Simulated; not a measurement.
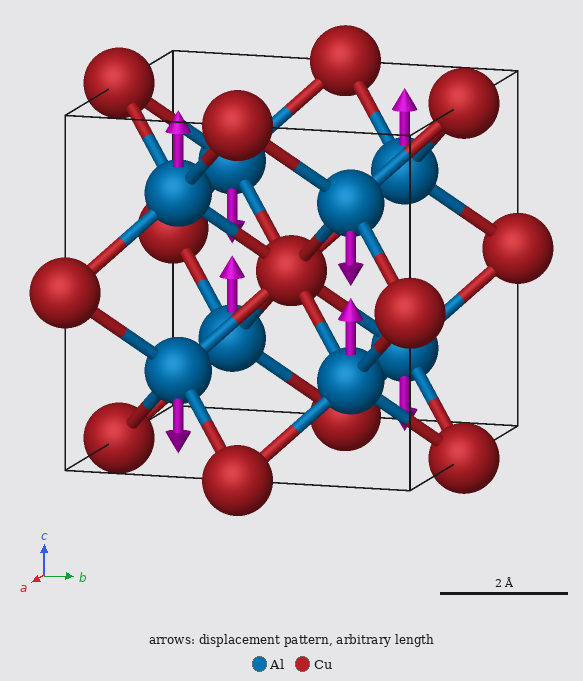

One vibrational mode of a crystal of Al2Cu at the zone centre. The purple arrows give the relative displacements of the atoms. A ball-and-stick model of the conventional cell (4 times the calculation's cell), seen slightly off an axis. Lengths and directions refer to the drawn axes.

Method: DFT r2SCAN, scalar-relativistic, plane waves, PAW. (plane-wave cutoff 500 eV; k-point mesh 16 × 16 × 16; occupations gaussian; smearing width 0.15 eV; no spin polarisation)

Question: Describe the mode and give its frequency.

Answer: This is the T₂g mode (triply degenerate; one member of the set is drawn) at 291 cm⁻¹, the highest optical level, Raman-active by symmetry. The Cu atoms stay at rest; all motion is along c; atoms of one kind move against one another, with no net shift of their sublattice.

Cost: the r2SCAN phonon run behind this took 2.8 min of wall time on 2 threads of Intel Xeon Platinum 8375C (Ice Lake), with a peak memory of 1.7 GiB. The host was shared with other jobs. The program was a development build.
